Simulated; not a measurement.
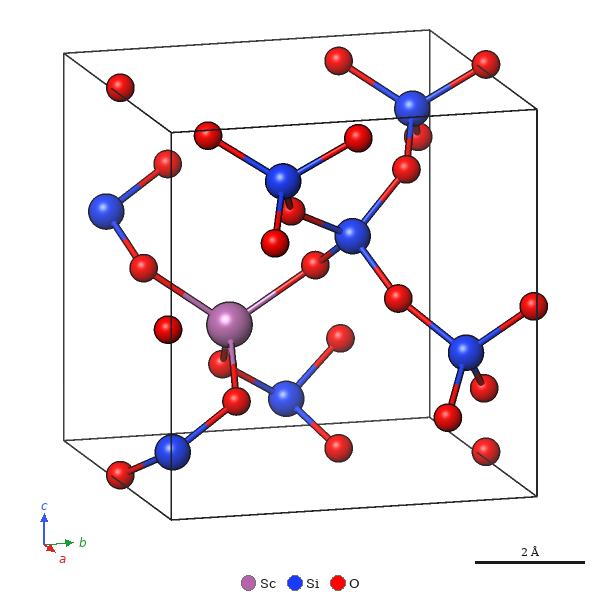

Drawn in the ball-and-stick manner and seen slightly off an axis. One supercell is outlined, and atoms on its boundary appear in each equivalent place. The host is SiO2, in a cell of 24 sites, and the cell carries a charge of -1.

> Which defect is modelled here, and what are its neighbours?

Scandium on a silicon site (a substitutional impurity). It is bonded to four O in a tetrahedral arrangement at about 1.9 Å.

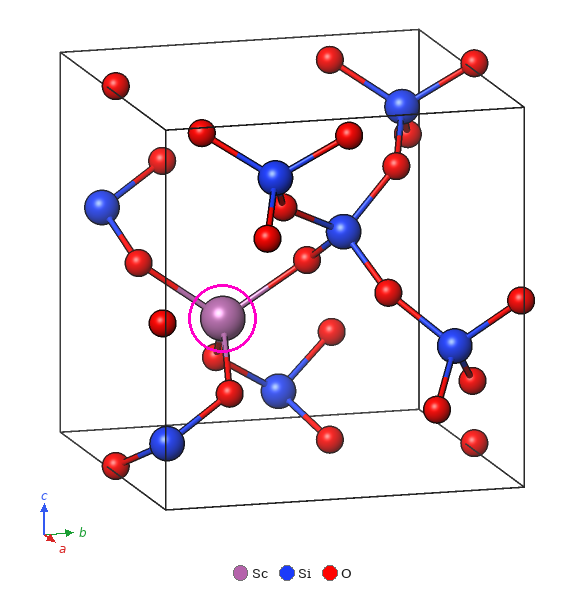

The same cell with a ring at the defect's site.

The atoms were relaxed in the host's cell with DFT PBEsol, scalar-relativistic, plane waves, PAW.

The PBEsol relaxation behind this (24 atoms in its input) needed 4.3 s of wall time on 8 threads of Arm Neoverse V2, with a peak memory of 0.55 GiB. The machine was shared, so the time is rough. The program was a development build.
